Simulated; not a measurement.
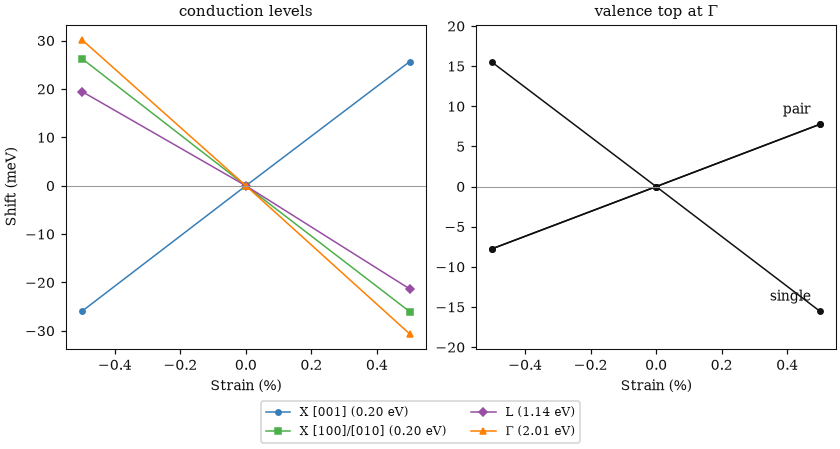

Shifts of the lowest conduction level at the points named, against the centre of the valence top at Γ (unstrained energies in the legend), and the splitting of that top about its centre. Directions are on the cubic axes.

System: antifluorite-type Mg₂Sn, space group Fm-3m, 3 atoms in the primitive cell, in a cell relaxed beforehand; cubic a = 6.762 Å. Here the cell is stretched along z by ±0.5 %, with x and y held, and the atoms are carried along without relaxing. r2SCAN, built-in PAW set, no spin polarisation, no spin-orbit coupling, 8×8×8 k mesh, 500 eV cutoff, fixed occupations.

### How fast does each conduction level move?

For each 1 % of strain: +52 meV at X [001], −52 meV at X [100]/[010], −41 meV at L and −61 meV at Γ.

### What shear deformation potential follows for the X valleys?

For the X valleys E[001] − E[100] = Ξu (εzz − εxx), and the splitting is +104 meV for 1 %, so Ξu = 10.4 eV.

### How does the valence top split?

The threefold valence top splits at 46 meV for each 1 % of strain; under tension the single level lies below the pair. With E(single) − E(pair) = 3b (εzz − εxx), b = −1.55 eV.

Spin-orbit coupling is left out, which matters for Sn. The PAW data sets were made with another functional. LDA, GGA and most meta-GGA functionals understate gaps. Spin-orbit coupling, left out here, splits this threefold top even without strain.

Cost: 3 timed runs behind this (inputs of 3 atoms) took 6.3 to 11 s of wall time each, on one thread of Intel Xeon Platinum 8375C (Ice Lake). Launch command: `dft run input.yaml --threads 1 --pin off --max-ram 3072MiB --backend cpu --events-out ev --progress --plain --runs-dir out`. The hosts were shared with other jobs. The program was a development build.
